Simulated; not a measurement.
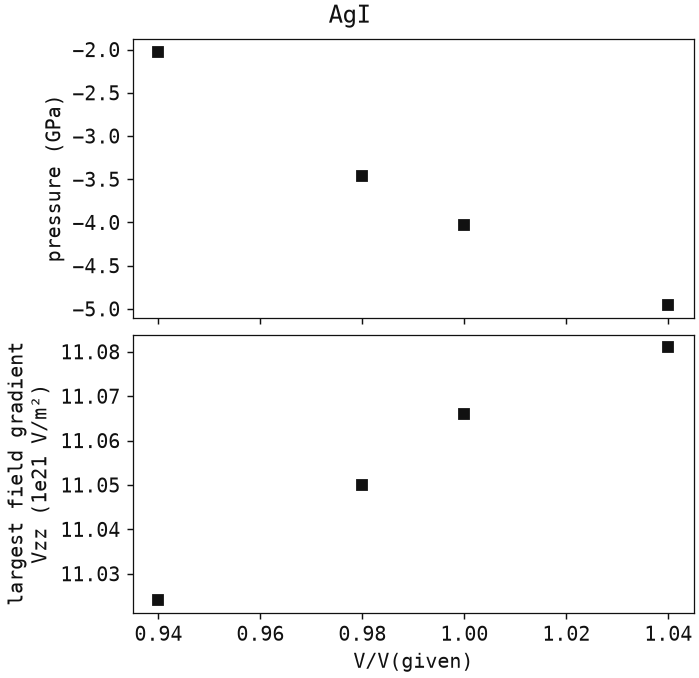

The picture above shows the pressure and largest field gradient Vzz against V/V(given) for AgI, space group P4/nmm (No. 129).

Cell as given: a = 4.580 Å, b = 4.580 Å, c = 6.000 Å, α = 90.00°, β = 90.00°, γ = 90.00°; 4 atoms.

Computed with an electronic-structure code: periodic Kohn-Sham DFT of a crystal at fixed atoms, scaled to the stated factor times the given cell; pressure positive in compression. Level: LDA.

```
       setting            value
        method  frozen-core PAW
    relativity           scalar
        k mesh            6×6×5
   occupations      Fermi–Dirac
smearing width          0.02 eV
   wave cutoff           420 eV
       PAW set           soft_2
```

V(given) is 31.46 Å³/atom.

The point at V/V(given) 1.01 is left out of the plot. What does the calculation give there?

```json
{"V/V(given)": "1.01", "pressure (GPa)": "-4.291", "largest field gradient Vzz (1e21 V/m²)": "11.067"}
```

Note: PAW files made with PBE; field gradient without spin-orbit coupling on heavy atoms; no spin-orbit coupling on heavy atoms; the volumes run don't bracket the minimum of the energy, so any equilibrium value is extrapolated; the atomic fractions, and in a volume scan the shape, are frozen while scaling, which makes layered, chain and framework solids too stiff.

Timing: 5 timed runs behind this (inputs of 4 atoms) needed 9.8 to 53 s of wall time each (median 12 s), on one thread of Intel Xeon Platinum 8259CL (Skylake/Cascade Lake). Launch command: `dft run input.yaml --threads 1 --pin off --max-ram 4096MiB --backend cpu --events-out ev --progress --plain --runs-dir out`. The hosts were shared, and the program was a development build.
